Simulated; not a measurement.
```
CELL_PARAMETERS angstrom
4.49257 0.00000 0.00000
0.00000 4.49257 0.00000
0.00000 0.00000 14.55636
ATOMIC_POSITIONS crystal
Bi 0.50000 0.50000 0.13321
Bi 0.00000 0.00000 0.63321
Bi 0.00000 0.00000 0.36679
Bi 0.50000 0.50000 0.86679
Ba 0.00000 0.00000 0.00000
Ba 0.50000 0.50000 0.50000
Mn 0.00000 0.50000 0.25000
Mn 0.50000 0.00000 0.75000
Mn 0.50000 0.00000 0.25000
Mn 0.00000 0.50000 0.75000
```

Space group I4/mmm; a cell that goes back to a database of computed crystals (as listed there, or changed since), not necessarily the ambient phase; the SCF solution may not be the lowest one; the program warned that another magnetic order may lie lower; spin-polarised.

Theory: Kohn-Sham DFT of a periodic cell, PBE, built-in PAW.

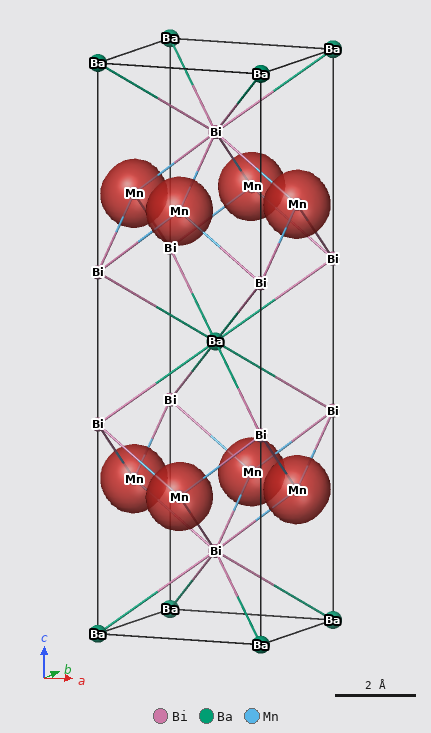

BaMn2Bi2. Isosurface of the magnetisation density (up minus down) at +0.3 e/Å³ (red), seen slightly off an axis. Sticks mark near contacts.

Core electrons are frozen (PAW), and the valence fields are smoothed inside the atomic spheres.

Where is the spin, and how is it ordered?

The largest spin moments sit on Mn: +3.9 μB (×4) in one cell of 10 atoms, with smaller moments on other sites: Bi (up to −0.05 μB) and Ba (up to +0.06 μB): parallel moments (a ferromagnetic arrangement) in this solution. The cell of the calculation (5 atoms) carries 8.3 μB of net spin moment.

Timing: the PBE single point behind this (5 atoms in its input) took 39 s (wall time) on 2 threads of Intel Xeon Platinum 8175M (Skylake/Cascade Lake), with a peak memory of 0.92 GiB. The command was `dft run input.yaml --threads 2 --pin off --max-ram 5632MiB --backend cpu --events-out ev --progress --plain --runs-dir out`. The host was shared, and the program was a development build.
